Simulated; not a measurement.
Input file:

```
crystal:
  lattice:
    - [6.097, 0.0, 0.0]
    - [0.0, 6.097, 0.0]
    - [0.0, 0.0, 6.097]
  atoms:
    - { symbol: Mn, position: [0.0, 0.0, 0.0], spin: 1.0 }
    - { symbol: Mn, position: [0.5, 0.0, 0.5], spin: 1.0 }
    - { symbol: Mn, position: [0.5, 0.5, 0.0], spin: 1.0 }
    - { symbol: Mn, position: [0.0, 0.5, 0.5], spin: 1.0 }
    - { symbol: S, position: [0.4012, 0.4012, 0.4012] }
    - { symbol: S, position: [0.0988, 0.5988, 0.9012] }
    - { symbol: S, position: [0.9012, 0.0988, 0.5988] }
    - { symbol: S, position: [0.5988, 0.9012, 0.0988] }
    - { symbol: S, position: [0.5988, 0.5988, 0.5988] }
    - { symbol: S, position: [0.9012, 0.4012, 0.0988] }
    - { symbol: S, position: [0.0988, 0.9012, 0.4012] }
    - { symbol: S, position: [0.4012, 0.0988, 0.9012] }
magnetization:
  spin_polarized: true
scf:
  occupations: { method: gaussian, width: 0.02 }
output:
  forces: true
  stress: true
  populations: true
  write_density: true
  write_potential: true
  elf: true
  volumetric_format: npy
hamiltonian:
  hubbard: { sites: [{ species: Mn, l: d, u_eff: 4.0 }] }
  xc: pbe
kpoints:
  mp_grid: { grid: [6, 6, 6] }
```

Launched as:

```sh
dft run input.yaml --threads 8 --pin off --max-ram 16384MiB --backend cpu --events-out ev --progress --plain --runs-dir out
```

Below, planes, directions and counts refer to the conventional cell (a = 6.10 Å, b = 6.10 Å, c = 6.10 Å, α = 90.00°, β = 90.00°, γ = 90.00°).

Space group Pa-3; computed pressure about 4 GPa in this cell; the SCF solution may not be the lowest one; Hubbard U of 4 eV on Mn d only; the program warned that another magnetic order may lie lower; spin-polarised.

Theory: DFT PBE+U, scalar-relativistic, plane waves, PAW.

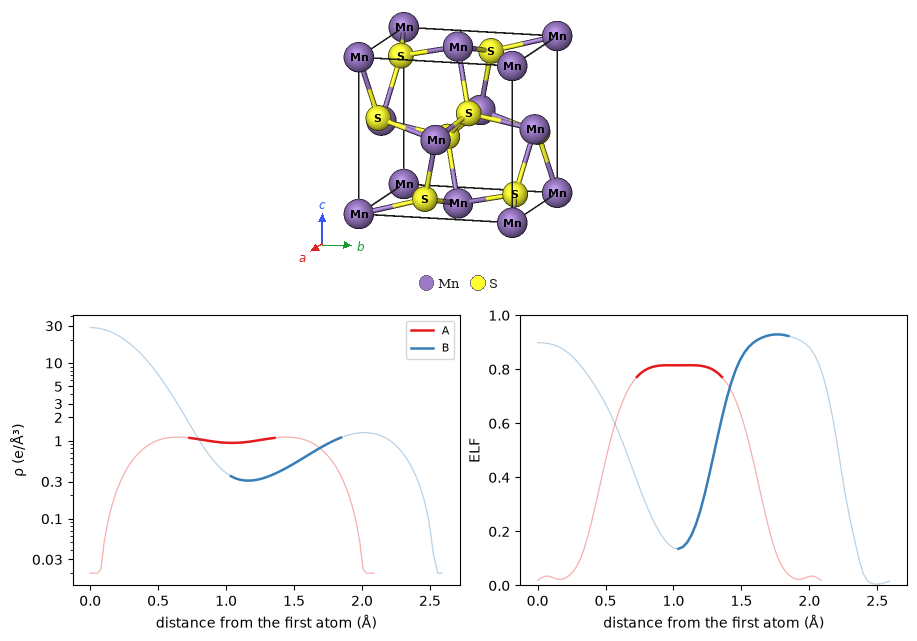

MnS2. Valence charge density (pseudo) and ELF along straight lines between neighbouring atoms. Thin, pale parts lie inside the atomic spheres. The structure is drawn too.

Core electrons are frozen (PAW), and the valence fields are smoothed inside the atomic spheres.

Which curve belongs to which contact (Mn–S and S–S)? The first atom named is at distance zero.

Answer. Curve A: S–S (2.09 Å): ρ at the midpoint is about 0.94 e/Å³; the ELF peaks at about 0.80 between the atoms: a shared electron pair. Curve B: Mn–S (2.59 Å): ρ at the midpoint is about 0.34 e/Å³; the ELF peaks at about 0.95 in the valence shell of S, 0.8 Å from its nucleus, and is about 0.50 at the midpoint.

Time and hardware: the PBE+U single point behind this (12 atoms in its input) took 12 s (wall time) on 8 threads of Arm Neoverse V2, with a peak memory of 1.5 GiB. The host was shared with other jobs. The program was a development build.
